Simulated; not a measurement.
```cif
data_structure
_symmetry_space_group_name_H-M 'P 1'
_symmetry_Int_Tables_number 1
_cell_length_a 6.0156
_cell_length_b 6.0156
_cell_length_c 26.5306
_cell_angle_alpha 90.000
_cell_angle_beta 90.000
_cell_angle_gamma 90.000
_cell_volume 960.09
loop_
_atom_site_label
_atom_site_type_symbol
_atom_site_fract_x
_atom_site_fract_y
_atom_site_fract_z
_atom_site_occupancy
Mg1 Mg 0.25000 0.25000 0.32039 1
Mg2 Mg 0.25000 0.75000 0.32039 1
Mg3 Mg 0.75000 0.25000 0.32039 1
Mg4 Mg 0.75000 0.75000 0.32039 1
O1 O 0.50000 0.50000 0.32039 1
O2 O 0.50000 0.00000 0.32039 1
O3 O 0.00000 0.50000 0.32039 1
O4 O 0.00000 0.00000 0.32039 1
Mg5 Mg 0.50000 0.50000 0.40055 1
Mg6 Mg 0.50000 0.00000 0.40055 1
Mg7 Mg 0.00000 0.50000 0.40055 1
Mg8 Mg 0.00000 0.00000 0.40055 1
O5 O 0.75000 0.75000 0.40055 1
O6 O 0.75000 0.25000 0.40055 1
O7 O 0.25000 0.75000 0.40055 1
O8 O 0.25000 0.25000 0.40055 1
Mg9 Mg 0.75038 0.75048 0.48090 1
Mg10 Mg 0.75048 0.24952 0.48086 1
Mg11 Mg 0.24955 0.75045 0.48087 1
Mg12 Mg 0.24952 0.24962 0.48090 1
O9 O 0.99989 0.00011 0.48091 1
O10 O 0.99979 0.49990 0.48056 1
O11 O 0.50010 0.00021 0.48056 1
O12 O 0.50014 0.49986 0.48045 1
Mg13 Mg 0.00097 0.99903 0.56207 1
Mg14 Mg 0.00022 0.50050 0.55946 1
Mg15 Mg 0.49950 0.99978 0.55946 1
Mg16 Mg 0.49946 0.50054 0.55963 1
O13 O 0.25101 0.25130 0.56175 1
O14 O 0.25086 0.74914 0.56160 1
O15 O 0.74870 0.25130 0.56211 1
O16 O 0.74870 0.74899 0.56175 1
C1 C 0.95476 0.04524 0.65310 1
O17 O 0.90437 0.09563 0.69278 1
```

Relaxed with some atoms held in place (force components of up to 0.4 eV/Å remain on those).

These are results of an electronic-structure code, DFT PBE, scalar-relativistic, plane waves, PAW, not measurements.

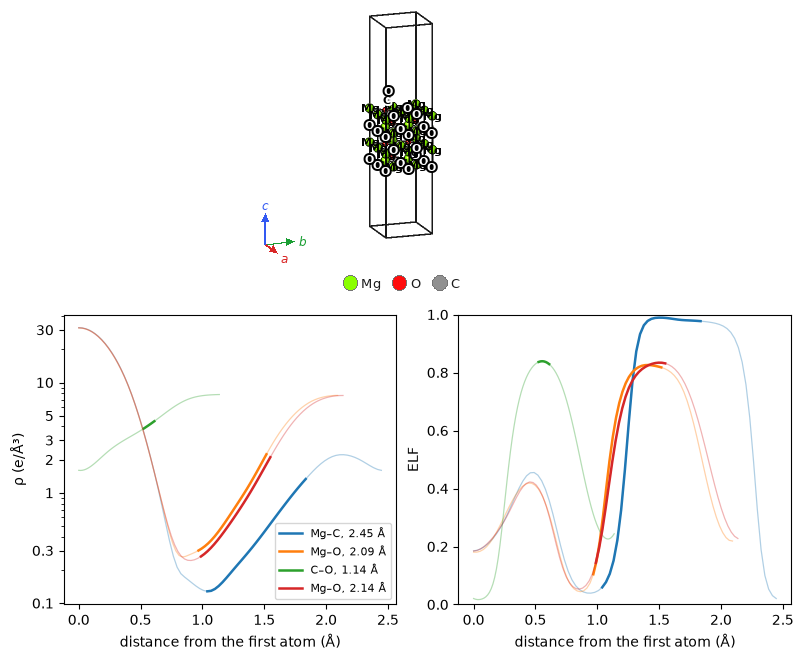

Mg$_{16}$CO$_{17}$ (slab). Valence electron density and ELF along straight lines between neighbouring atoms. Thin, pale parts lie inside the atomic spheres. The structure is drawn too.

The density is the valence pseudo-density of a PAW calculation; it isn't the true density close to the nuclei.

> What can be read from the curves?

Mg–C (2.45 Å): ρ at the midpoint is about 0.19 e/Å³; the ELF peaks at about 1 in the valence shell of C, 0.9 Å from its nucleus, and is about 0.45 at the midpoint.
Mg–O (2.09 Å): ρ at the midpoint is about 0.35 e/Å³; the ELF peaks at about 0.85 in the valence shell of O, 0.7 Å from its nucleus, and is about 0.30 at the midpoint; an ionic contact with no shared pair.
C–O (1.14 Å): ρ at the midpoint is about 4.1 e/Å³; the ELF peaks at about 0.85 between the atoms (inside overlapping PAW spheres, so only a guide): a short, multiple covalent bond.
Mg–O (2.14 Å): the density is about 0.32 e/Å³ at the midpoint; the ELF peaks at about 0.85 in the valence shell of O, 0.6 Å from its nucleus, and is about 0.35 at the midpoint: an ionic contact with no shared pair.

Timing: the PBE relaxation behind this (34 atoms in its input) took 35 min of wall time on 4 threads of AMD EPYC (Zen 3), with a peak memory of 3.4 GiB. The command was `dft run input.yaml --threads 4 --pin off --max-ram 10240MiB --backend cpu --events-out ev --progress --plain --runs-dir out`. The host was shared with other jobs. The program was a development build.
